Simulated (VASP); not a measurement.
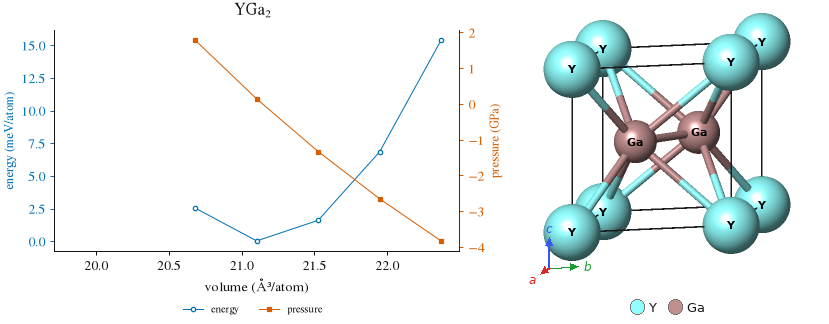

The figure shows the energy and pressure against volume for YGa₂, space group P6/mmm (No. 191). The conventional cell is drawn beside the plot.

Starting cell:
```yaml
crystal:
  lattice:
    - [4.21700, 0.00000, 0.00000]
    - [-2.10850, 3.65203, 0.00000]
    - [0.00000, 0.00000, 4.11100]
  atoms:
    - { symbol: Y, position: [0.00000, 0.00000, 0.00000] }
    - { symbol: Ga, position: [0.66667, 0.33333, 0.50000] }
    - { symbol: Ga, position: [0.33333, 0.66667, 0.50000] }
```

Calculation (VASP 6.6.1): plane-wave DFT, no spin polarisation; energies at scaled volumes of the given cell, shape and fractions fixed, counted from the fit's minimum, third-order Birch-Murnaghan fit. Level: PBE.

- k mesh: 7×7×7
- occupations: Fermi–Dirac
- smearing width: 0.05 eV
- potentials: VASP PAW PBE potentials, recommended
- wave cutoff: 520 eV

The points at volume 19.84 Å³/atom and 20.26 Å³/atom are left out of the plot. What values does the calculation give there?

| volume (Å³/atom) | energy (meV/atom) | pressure (GPa) |
| --- | --- | --- |
| 19.84 | 21.76 | 5.64 |
| 20.26 | 9.60 | 3.61 |

Keep in mind: the atomic fractions, and in a volume scan the shape, are frozen while scaling, which makes layered, chain and framework solids too stiff.

Wall-clock times with 3 atoms in the input: PBE single point, 46 s; PBE equation of state (7 runs), 31 s to 5 min each. They ran on one MPI rank of Intel Xeon Platinum 8559C (Emerald Rapids). Launch command: `mpirun -np 1 vasp_std > vasp.out`. The times give a sense of scale, and aren't a controlled comparison. The hosts were shared with other jobs.
